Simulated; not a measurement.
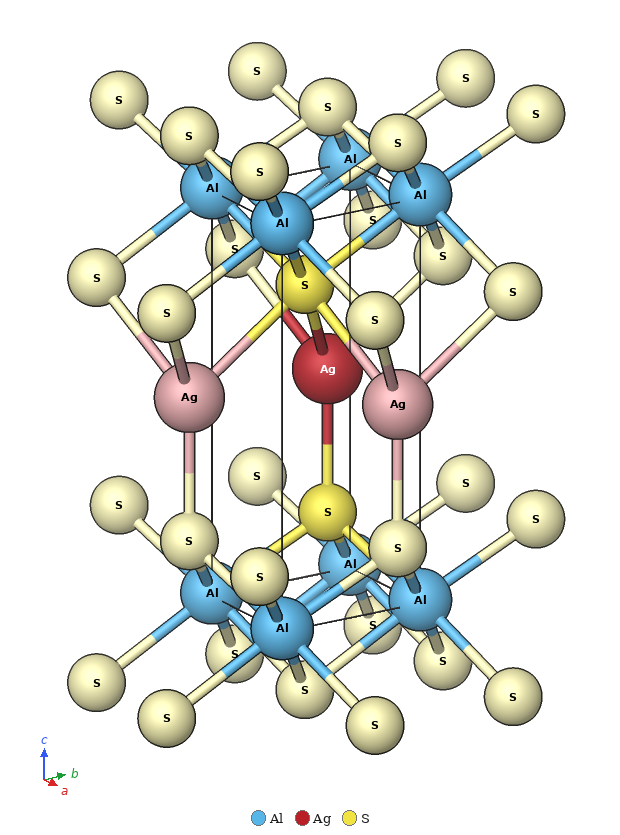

Drawn in the ball-and-stick manner and seen slightly off an axis. The lines enclose the conventional unit cell; boundary atoms appear with their images. Periodic images bonded to atoms of the box are shown as well, in fainter colours. Cell: a = 3.54 Å, b = 3.54 Å, c = 6.88 Å, α = 90.00°, β = 90.00°, γ = 120.00°.

Origin of the cell: a structure as deposited in the Crystallography Open Database. Earlier steps of the study may have refined or changed the cell and positions. It was run through an electronic-structure code as a DFT input.

Question: Describe the arrangement of the atoms.

Answer: Formula: AlAgS$_{2}$. The structure has P3m1 (No. 156) symmetry and a primitive hexagonal lattice. Atoms per cell: 4 (1 Al, 1 Ag, 2 S). The coordination shell of Al holds six S in an octahedral arrangement at about 2.4 to 2.5 Å. The Ag atoms are each bonded to four S at about 2.4 to 2.7 Å. S takes two kinds of site: 1b with three Al and one Ag (about 2.4 Å to Al, 2.4 Å to Ag); 1c with three Al and three Ag in a distorted octahedral arrangement (about 2.5 Å to Al, 2.7 Å to Ag). The bonds build a three-dimensional framework.

Electronic-structure method: unnamed code, DFT PBE, scalar-relativistic, plane waves, PAW. Parameters: a plane-wave cutoff of 420 eV, k-points on a 9×9×4 grid, Gaussian smearing of 0.02 eV, no spin polarisation.

Question: Is it conducting or gapped at this level?

Answer: A semiconductor at this level, with a gap of 1.73 eV, indirect.

Question: Give the Bader charge of each element.

Answer: Al +2.26 e; Ag +0.40 e; S -1.35 to -1.31 e.

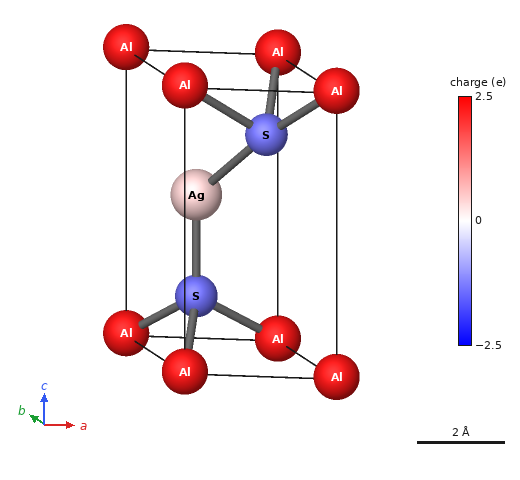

The atoms coloured by those charges. The run's cell of 4 atoms is drawn.

Question: Can this geometry be taken as optimised?

Answer: Yes. All forces vanish to within 0.01 eV/Å. The pressure is 0.0 GPa, close to zero.

Cost: the PBE single point behind this (4 atoms in its input) took 64 s of wall time on one thread of Arm Neoverse V1. Command: `dft run input.yaml --threads 1 --pin off --max-ram 2560MiB --backend cpu --events-out ev --progress --plain --runs-dir out`. The host was shared, and the program was a development build.
